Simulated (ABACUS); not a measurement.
Electronic-structure run of LiBr (part 1 of 2)

System: LiBr (2 atoms in the cell).
Method: Kohn-Sham DFT of a periodic cell, PBE, SG15 ONCV 1.2 PBE, no spin polarisation (ABACUS 3.10.1).

The structure derives from an entry of the Crystallography Open Database.

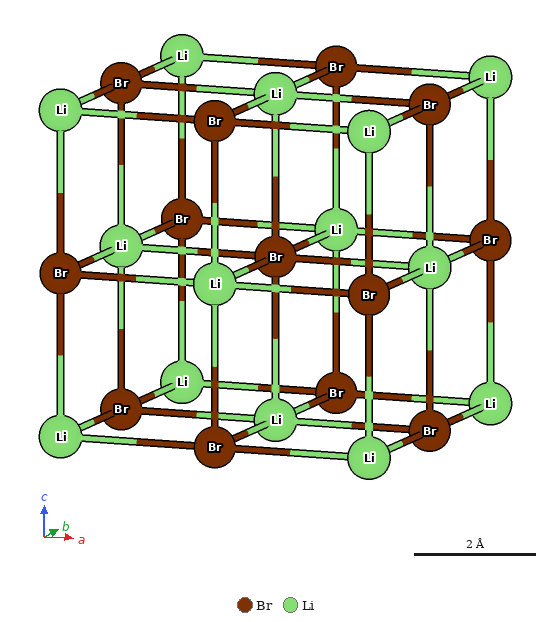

Figure 1. The structure as given in the input (ball-and-stick view of the cell 4 times as large as that of the calculation, set on its symmetry axes, seen slightly off an axis).

Summary

| quantity | value |
| --- | --- |
| outcome | converged |
| space group (tolerance 0.01 Å) | Fm-3m (225) |
| electrons treated | 10 |
| free energy | −562.9036 eV |
| Fermi energy of the self-consistent step | 5.040 eV |
| gap on the k-point mesh | 4.20 eV |
| pressure | 2.63 GPa |
| largest force (length of the vector) | under 0.001 eV/Å |
| hardware | 4 threads of Intel Xeon (Sapphire Rapids), 16 GiB of memory available, shared host |

Notes

The settings depart from the standard set-up of this series, which can bear on the numbers. Points of doubt noted for this run: home made orbitals.

Input file
```python
"""ABACUS run from a structure file: ASE reads it, the script writes STRU, KPT and INPUT."""
import re
import subprocess
import spglib
from ase import Atoms
from ase.io import read
from ase.units import Bohr

atoms = read("LiBr.cif")
cell, frac, numbers = spglib.standardize_cell((atoms.cell[:], atoms.get_scaled_positions(), atoms.numbers), to_primitive=True, symprec=1e-4)
atoms = Atoms(numbers=numbers, cell=cell, scaled_positions=frac, pbc=True)  # the primitive cell
atoms = atoms[(-atoms.numbers).argsort(kind="stable")]  # ABACUS lists atoms element by element
pseudo = {'Br': 'Br_ONCV_PBE-1.2.upf', 'Li': 'Li_ONCV_PBE-1.2.upf'}
orbital = {'Br': 'Br_confined-atom_7au_1s1p.orb', 'Li': 'Li_confined-atom_8au_2s.orb'}
magmoms = None
kmesh = [7, 7, 7]
params = {
    'suffix': 'LiBr',
    'calculation': 'scf',
    'basis_type': 'lcao',
    'pseudo_dir': './',
    'orbital_dir': './',
    'symmetry': 1,
    'dft_functional': 'pbe',
    'ecutwfc': 100,
    'pseudo_rcut': 10,
    'nspin': 1,
    'nbands': 6,
    'ks_solver': 'genelpa',
    'smearing_method': 'fd',
    'smearing_sigma': 0.00367493,
    'scf_thr': 1e-07,
    'scf_nmax': 100,
    'mixing_type': 'broyden',
    'mixing_beta': 0.7,
    'cal_force': 1,
    'cal_stress': 1,
    'out_mul': 1,
    'out_chg': 1,
}

symbols = atoms.get_chemical_symbols()
elements = list(dict.fromkeys(symbols))
lines = ["ATOMIC_SPECIES"] + [f"{e} {atoms.get_masses()[symbols.index(e)]:.4f} {pseudo[e]}" for e in elements]
if orbital:
    lines += ["", "NUMERICAL_ORBITAL"] + [orbital[e] for e in elements]
lines += ["", "LATTICE_CONSTANT", f"{1 / Bohr:.10f}", "", "LATTICE_VECTORS"]
lines += [" ".join(f"{x:.10f}" for x in v) for v in atoms.cell]
lines += ["", "ATOMIC_POSITIONS", "Direct"]
for e in elements:
    lines += ["", e, "0.0", str(symbols.count(e))]
    for i, p in enumerate(atoms.get_scaled_positions(wrap=False)):
        if symbols[i] == e:
            mag = "" if magmoms is None else " mag " + " ".join(str(x) for x in (magmoms[i] if isinstance(magmoms[i], list) else [magmoms[i]]))
            lines.append(" ".join(f"{x:.10f}" for x in p) + " 1 1 1" + mag)
open("STRU", "w").write("\n".join(lines) + "\n")
open("KPT", "w").write("K_POINTS\n0\nGamma\n%d %d %d 0 0 0\n" % tuple(kmesh))
open("INPUT", "w").write("INPUT_PARAMETERS\n" + "".join(f"{k:<20s}{v}\n" for k, v in params.items()))

done = subprocess.run(['mpirun', '-np', '4', 'abacus'])
if done.returncode:
    raise SystemExit(done.returncode)
log = open("OUT.LiBr/running_scf.log").read()
print("final energy (eV):", re.findall(r"FINAL_ETOT_IS (\S+)", log))
```

File LiBr.cif
```
data_LiBr
_cell_length_a 5.50130000
_cell_length_b 5.50130000
_cell_length_c 5.50130000
_cell_angle_alpha 90.00000000
_cell_angle_beta 90.00000000
_cell_angle_gamma 90.00000000
_space_group_name_H-M_alt 'Fm-3m'
_space_group_name_Hall '-F 4 2 3'
_space_group_IT_number 225
loop_
_space_group_symop_operation_xyz
'x,y,z'
'-x,-y,-z'
'-y,x,z'
'y,-x,-z'
'-x,-y,z'
'x,y,-z'
'y,-x,z'
'-y,x,-z'
'x,-y,-z'
'-x,y,z'
'-y,-x,-z'
'y,x,z'
'-x,y,-z'
'x,-y,z'
'y,x,-z'
'-y,-x,z'
'z,x,y'
'-z,-x,-y'
'z,-y,x'
'-z,y,-x'
'z,-x,-y'
'-z,x,y'
'z,y,-x'
'-z,-y,x'
'-z,x,-y'
'z,-x,y'
'-z,-y,-x'
'z,y,x'
'-z,-x,y'
'z,x,-y'
'-z,y,x'
'z,-y,-x'
'y,z,x'
'-y,-z,-x'
'x,z,-y'
'-x,-z,y'
'-y,z,-x'
'y,-z,x'
'-x,z,y'
'x,-z,-y'
'-y,-z,x'
'y,z,-x'
'-x,-z,-y'
'x,z,y'
'y,-z,-x'
'-y,z,x'
'x,-z,y'
'-x,z,-y'
'x,y+1/2,z+1/2'
'-x,-y+1/2,-z+1/2'
'-y,x+1/2,z+1/2'
'y,-x+1/2,-z+1/2'
'-x,-y+1/2,z+1/2'
'x,y+1/2,-z+1/2'
'y,-x+1/2,z+1/2'
'-y,x+1/2,-z+1/2'
'x,-y+1/2,-z+1/2'
'-x,y+1/2,z+1/2'
'-y,-x+1/2,-z+1/2'
'y,x+1/2,z+1/2'
'-x,y+1/2,-z+1/2'
'x,-y+1/2,z+1/2'
'y,x+1/2,-z+1/2'
'-y,-x+1/2,z+1/2'
'z,x+1/2,y+1/2'
'-z,-x+1/2,-y+1/2'
'z,-y+1/2,x+1/2'
'-z,y+1/2,-x+1/2'
'z,-x+1/2,-y+1/2'
'-z,x+1/2,y+1/2'
'z,y+1/2,-x+1/2'
'-z,-y+1/2,x+1/2'
'-z,x+1/2,-y+1/2'
'z,-x+1/2,y+1/2'
'-z,-y+1/2,-x+1/2'
'z,y+1/2,x+1/2'
'-z,-x+1/2,y+1/2'
'z,x+1/2,-y+1/2'
'-z,y+1/2,x+1/2'
'z,-y+1/2,-x+1/2'
'y,z+1/2,x+1/2'
'-y,-z+1/2,-x+1/2'
'x,z+1/2,-y+1/2'
'-x,-z+1/2,y+1/2'
'-y,z+1/2,-x+1/2'
'y,-z+1/2,x+1/2'
'-x,z+1/2,y+1/2'
'x,-z+1/2,-y+1/2'
'-y,-z+1/2,x+1/2'
'y,z+1/2,-x+1/2'
'-x,-z+1/2,-y+1/2'
'x,z+1/2,y+1/2'
'y,-z+1/2,-x+1/2'
'-y,z+1/2,x+1/2'
'x,-z+1/2,y+1/2'
'-x,z+1/2,-y+1/2'
'x+1/2,y,z+1/2'
'-x+1/2,-y,-z+1/2'
'-y+1/2,x,z+1/2'
'y+1/2,-x,-z+1/2'
'-x+1/2,-y,z+1/2'
'x+1/2,y,-z+1/2'
'y+1/2,-x,z+1/2'
'-y+1/2,x,-z+1/2'
'x+1/2,-y,-z+1/2'
'-x+1/2,y,z+1/2'
'-y+1/2,-x,-z+1/2'
'y+1/2,x,z+1/2'
'-x+1/2,y,-z+1/2'
'x+1/2,-y,z+1/2'
'y+1/2,x,-z+1/2'
'-y+1/2,-x,z+1/2'
'z+1/2,x,y+1/2'
'-z+1/2,-x,-y+1/2'
'z+1/2,-y,x+1/2'
'-z+1/2,y,-x+1/2'
'z+1/2,-x,-y+1/2'
'-z+1/2,x,y+1/2'
'z+1/2,y,-x+1/2'
'-z+1/2,-y,x+1/2'
'-z+1/2,x,-y+1/2'
'z+1/2,-x,y+1/2'
'-z+1/2,-y,-x+1/2'
'z+1/2,y,x+1/2'
'-z+1/2,-x,y+1/2'
'z+1/2,x,-y+1/2'
'-z+1/2,y,x+1/2'
'z+1/2,-y,-x+1/2'
'y+1/2,z,x+1/2'
'-y+1/2,-z,-x+1/2'
'x+1/2,z,-y+1/2'
'-x+1/2,-z,y+1/2'
'-y+1/2,z,-x+1/2'
'y+1/2,-z,x+1/2'
'-x+1/2,z,y+1/2'
'x+1/2,-z,-y+1/2'
'-y+1/2,-z,x+1/2'
'y+1/2,z,-x+1/2'
'-x+1/2,-z,-y+1/2'
'x+1/2,z,y+1/2'
'y+1/2,-z,-x+1/2'
'-y+1/2,z,x+1/2'
'x+1/2,-z,y+1/2'
'-x+1/2,z,-y+1/2'
'x+1/2,y+1/2,z'
'-x+1/2,-y+1/2,-z'
'-y+1/2,x+1/2,z'
'y+1/2,-x+1/2,-z'
'-x+1/2,-y+1/2,z'
'x+1/2,y+1/2,-z'
'y+1/2,-x+1/2,z'
'-y+1/2,x+1/2,-z'
'x+1/2,-y+1/2,-z'
'-x+1/2,y+1/2,z'
'-y+1/2,-x+1/2,-z'
'y+1/2,x+1/2,z'
'-x+1/2,y+1/2,-z'
'x+1/2,-y+1/2,z'
'y+1/2,x+1/2,-z'
'-y+1/2,-x+1/2,z'
'z+1/2,x+1/2,y'
'-z+1/2,-x+1/2,-y'
'z+1/2,-y+1/2,x'
'-z+1/2,y+1/2,-x'
'z+1/2,-x+1/2,-y'
'-z+1/2,x+1/2,y'
'z+1/2,y+1/2,-x'
'-z+1/2,-y+1/2,x'
'-z+1/2,x+1/2,-y'
'z+1/2,-x+1/2,y'
'-z+1/2,-y+1/2,-x'
'z+1/2,y+1/2,x'
'-z+1/2,-x+1/2,y'
'z+1/2,x+1/2,-y'
'-z+1/2,y+1/2,x'
'z+1/2,-y+1/2,-x'
'y+1/2,z+1/2,x'
'-y+1/2,-z+1/2,-x'
'x+1/2,z+1/2,-y'
'-x+1/2,-z+1/2,y'
'-y+1/2,z+1/2,-x'
'y+1/2,-z+1/2,x'
'-x+1/2,z+1/2,y'
'x+1/2,-z+1/2,-y'
'-y+1/2,-z+1/2,x'
'y+1/2,z+1/2,-x'
'-x+1/2,-z+1/2,-y'
'x+1/2,z+1/2,y'
'y+1/2,-z+1/2,-x'
'-y+1/2,z+1/2,x'
'x+1/2,-z+1/2,y'
'-x+1/2,z+1/2,-y'
loop_
_atom_site_label
_atom_site_type_symbol
_atom_site_symmetry_multiplicity
_atom_site_Wyckoff_symbol
_atom_site_fract_x
_atom_site_fract_y
_atom_site_fract_z
_atom_site_occupancy
Br1 Br 4 b 0.5000000000 0.0000000000 0.0000000000 1
Li1 Li 4 a 0.0000000000 0.0000000000 0.0000000000 1
```

File INPUT
```
INPUT_PARAMETERS
suffix              LiBr
calculation         scf
basis_type          lcao
pseudo_dir          ./
orbital_dir         ./
symmetry            1
dft_functional      pbe
ecutwfc             100
pseudo_rcut         10
nspin               1
nbands              6
ks_solver           genelpa
smearing_method     fd
smearing_sigma      0.00367493
scf_thr             1e-07
scf_nmax            100
mixing_type         broyden
mixing_beta         0.7
cal_force           1
cal_stress          1
out_mul             1
out_chg             1
```

File STRU
```
ATOMIC_SPECIES
Br 79.9040 Br_ONCV_PBE-1.2.upf
Li 6.9400 Li_ONCV_PBE-1.2.upf

NUMERICAL_ORBITAL
Br_confined-atom_7au_1s1p.orb
Li_confined-atom_8au_2s.orb

LATTICE_CONSTANT
1.8897261258

LATTICE_VECTORS
0.0000000000 2.7506500000 2.7506500000
2.7506500000 0.0000000000 2.7506500000
2.7506500000 2.7506500000 0.0000000000

ATOMIC_POSITIONS
Direct

Br
0.0
1
0.5000000000 0.5000000000 0.5000000000 1 1 1

Li
0.0
1
0.0000000000 0.0000000000 -0.0000000000 1 1 1
```

File KPT
```
K_POINTS
0
Gamma
7 7 7 0 0 0
```

Launched with:
```bash
OMP_NUM_THREADS=1 python run_abacus.py > log
```

What the program printed
```
ABACUS v3.10.1

               Atomic-orbital Based Ab-initio Computation at UStc

 ------------------------------------------------------------------------------------

 READING GENERAL INFORMATION
                           global_out_dir = OUT.LiBr/
                           global_in_card = INPUT
                               pseudo_dir = ./
                              orbital_dir = ./
                                    DSIZE = 4
                                    GSIZE = 1

 READING UNITCELL INFORMATION
                                    ntype = 2
                  lattice constant (Bohr) = 1.88973
              lattice constant (Angstrom) = 1

 READING ATOM TYPE 1
                               atom label = Br
                      L=0, number of zeta = 1
                      L=1, number of zeta = 1
             number of atom for this type = 1

 READING ATOM TYPE 2
                               atom label = Li
                      L=0, number of zeta = 2
             number of atom for this type = 1

                        TOTAL ATOM NUMBER = 2
DIRECT COORDINATES
    atom                   x                   y                   z     mag                  vx                  vy                  vz
taud_Br1            0.5000000000        0.5000000000        0.5000000000  0.0000        0.0000000000        0.0000000000        0.0000000000
taud_Li1            0.0000000000        0.0000000000        0.0000000000  0.0000        0.0000000000        0.0000000000        0.0000000000

                          Volume (Bohr^3) = 280.888
                             Volume (A^3) = 41.6232

 Lattice vectors: (Cartesian coordinate: in unit of a_0)
                   +0            +2.75065            +2.75065
             +2.75065                  +0            +2.75065
             +2.75065            +2.75065                  +0
 Reciprocal vectors: (Cartesian coordinate: in unit of 2 pi/a_0)
            -0.181775           +0.181775           +0.181775
            +0.181775           -0.181775           +0.181775
            +0.181775           +0.181775           -0.181775
 The esolver type has been set to : ksdft_lcao

                PAO radial cut off (Bohr) = 10

 Read in pseudopotential file is Br_ONCV_PBE-1.2.upf
                     pseudopotential type = NC
          exchange-correlation functional = PBE
                 nonlocal core correction = 0
                        valence electrons = 7
                                     lmax = 2
                           number of zeta = 0
                     number of projectors = 6
                           L of projector = 0
                           L of projector = 0
                           L of projector = 1
                           L of projector = 1
                           L of projector = 2
                           L of projector = 2
                PAO radial cut off (Bohr) = 10

 Read in pseudopotential file is Li_ONCV_PBE-1.2.upf
                     pseudopotential type = NC
          exchange-correlation functional = PBE
                 nonlocal core correction = 0
                        valence electrons = 3
                                     lmax = 1
                           number of zeta = 0
                     number of projectors = 4
                           L of projector = 0
                           L of projector = 0
                           L of projector = 1
                           L of projector = 1
     initial pseudo atomic orbital number = 0

 SETUP THE ELECTRONS NUMBER
            electron number of element Br = 7
      total electron number of element Br = 7
            electron number of element Li = 3
      total electron number of element Li = 3
            AUTOSET number of electrons:  = 10
                           occupied bands = 5
                                   NLOCAL = 6
                                   NBANDS = 6
                                   NBANDS = 6
                                   NLOCAL = 6

%%%%%%%%%%%%%%%%%%%%%%%%%%%%%%%%%%%%%%%%%%%%%%%%%%%%%%%%%%%%%%%%%%%%%%%%%%%%%%%%%%%%%%%%%%%%%%%%%%%%%%%%%%
 Warning: the number of valence electrons in pseudopotential > 1 for Li: [He] 2s1
 Pseudopotentials with additional electrons can yield (more) accurate outcomes, but may be less efficient.
 If you're confident that your chosen pseudopotential is appropriate, you can safely ignore this warning.
%%%%%%%%%%%%%%%%%%%%%%%%%%%%%%%%%%%%%%%%%%%%%%%%%%%%%%%%%%%%%%%%%%%%%%%%%%%%%%%%%%%%%%%%%%%%%%%%%%%%%%%%%%

 SETUP THE PLANE WAVE BASIS
 energy cutoff for charge/potential (unit:Ry) = 400
            fft grid for charge/potential = [ 48, 48, 48 ]
                        fft grid division = [ 4, 4, 4 ]
        big fft grid for charge/potential = [ 12, 12, 12 ]
                                     nbxx = 432
                                     nrxx = 27648

 SETUP PLANE WAVES FOR CHARGE/POTENTIAL
                    number of plane waves = 38013
                         number of sticks = 1495
```
